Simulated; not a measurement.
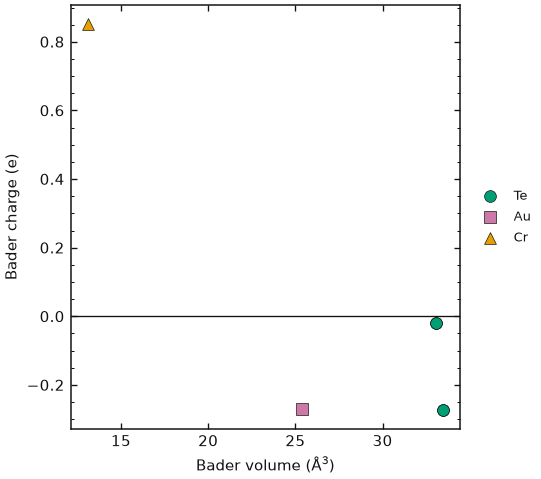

Bader charges of the atoms (positive: electrons lost), against the volumes of their basins.

System: CrTe₄Au, space group P2/m, 6 atoms in the cell.

Space group P2/m (No. 10). a = 5.564 Å, b = 4.071 Å, c = 7.575 Å, α = 90.00°, β = 90.20°, γ = 90.00°
```tsv
atom	site	symmetry	x	y	z
Cr	1f	2/m	0.0000	0.5000	0.5000
Te	2n	m	0.7841	0.5000	0.1771
Te	2m	m	0.7062	0.0000	0.6166
Au	1a	2/m	0.0000	0.0000	0.0000
```

Computed with an electronic-structure code: DFT PBE, scalar-relativistic, plane waves, PAW, spin-polarised, 6×10×6 k mesh, 420 eV cutoff, Gaussian smearing of 0.1 eV.

Question: What are the charges by element?

Answer: The Bader charges are Cr +0.85 e, Te from −0.27 to −0.02 e and Au −0.27 e. Summed over the cell, Cr gives up most (0.9 e) and Te takes most (0.6 e).

Question: Which atoms take the most room?

Answer: Te has the largest basins, 33.3 Å³ on average, and Cr the smallest, 13.1 Å³.

Question: Are all Te atoms alike?

Answer: The charges of the Te atoms differ by up to 0.25 e, so they sit on unlike sites.

Spin-orbit coupling is left out, which matters for Au.

Timing: the run behind this (6 atoms in its input, 3 SCF iterations) took 5 min on 2 threads of Arm Neoverse V2, with a peak memory of 2.8 GiB. Launch command: `dft run input.yaml --threads 2 --pin off --max-ram 5120MiB --backend cpu --events-out ev --progress --plain --runs-dir out`. The host was shared, so the time is rough. The program was a development build.
